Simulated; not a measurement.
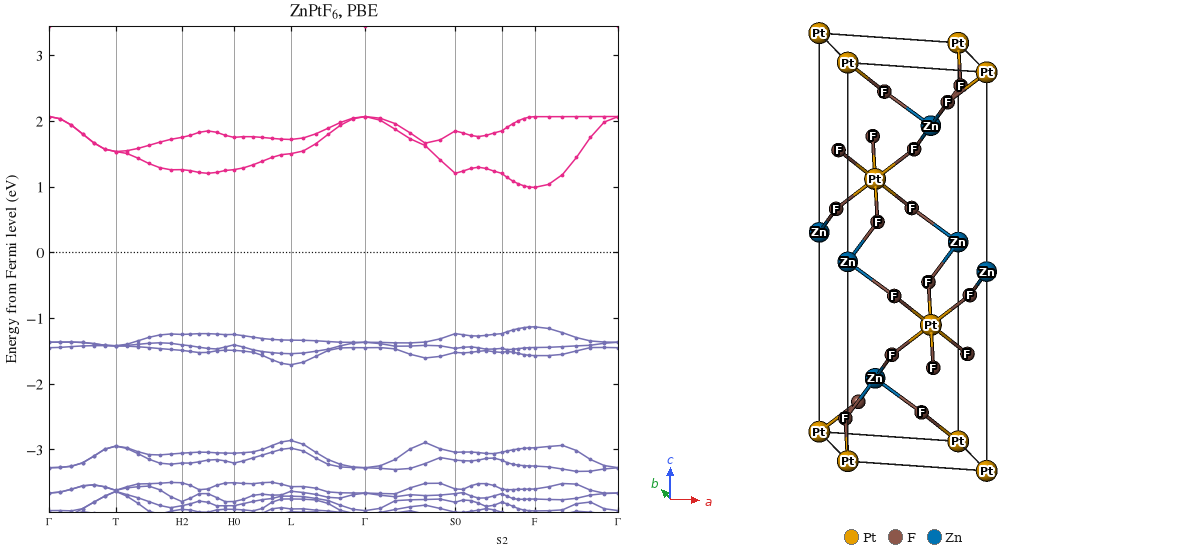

Band structure of ZnPtF6, space group R-3 (No. 148), 8 atoms in the cell, a database entry, rescaled, beside the structure. Computed with an electronic-structure code: DFT with PBE, PAW plane waves, no spin polarisation, 6×6×6 k mesh, 420 eV cutoff, Fermi-Dirac smearing of 0.1 eV. Energies are counted from the Fermi level. The path runs straight from each named point to the next. The path has few k points, so lines between them are rough.

The material is gapped. The gap along this path is 2.12 eV and direct: both edges lie at F. The top valence level at F is a single band, not degenerate (spin aside). The top valence band spans 0.3 eV and the lowest conduction band 1.1 eV; the flat valence band points to heavy, poorly mobile holes. The direct gaps are 3.43 eV at Γ, 2.51 eV at H0 and 2.95 eV at T.

The atoms aren't at rest in this cell (largest force 0.8 eV/Å), so the relaxed material can differ. The cell is at 10 GPa in this functional. Spin-orbit coupling is left out, which matters for Pt.

The run behind this (8 atoms in its input) needed 73 s (wall time) on one thread (processor not recorded). The program was a development build.
